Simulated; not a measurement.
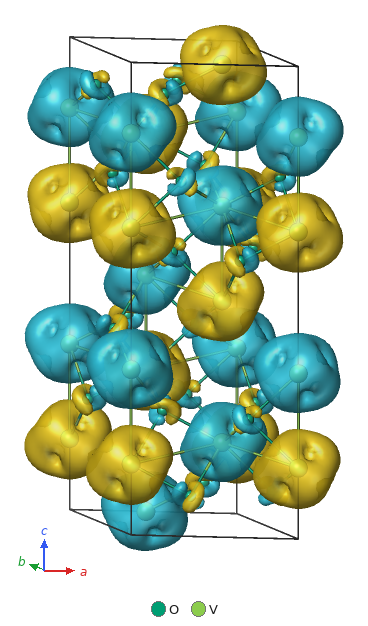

V₂O₃. Isosurfaces of the magnetisation density (up minus down) at +0.03 (yellow) and −0.03 e/Å³ (cyan), seen slightly off an axis. Sticks mark near contacts.

Space group R-3c; not relaxed (largest force 0.8 eV/Å); computed pressure about −6 GPa in this cell; spin-polarised.

Theory: DFT, PBEsol, PAW, plane waves, scalar-relativistic.

The density is the valence pseudo-density of a PAW calculation; it isn't the true density close to the nuclei.

Q: Describe the spin distribution.

A: The largest spin moments sit on V: +1.1 μB (×6) and −1.1 μB (×6) in one cell of 30 atoms: antiferromagnetic in this solution, which needn't be the ground state, with every nearest magnetic neighbour opposed. The cell of the calculation (10 atoms) carries 0.0 μB of net spin moment.

Cost: the run behind this (10 atoms in its input) took 17 s (wall time) on 2 threads of Arm Neoverse V2, with a peak memory of 0.44 GiB. The host was shared, so the time is rough. The program was a development build.
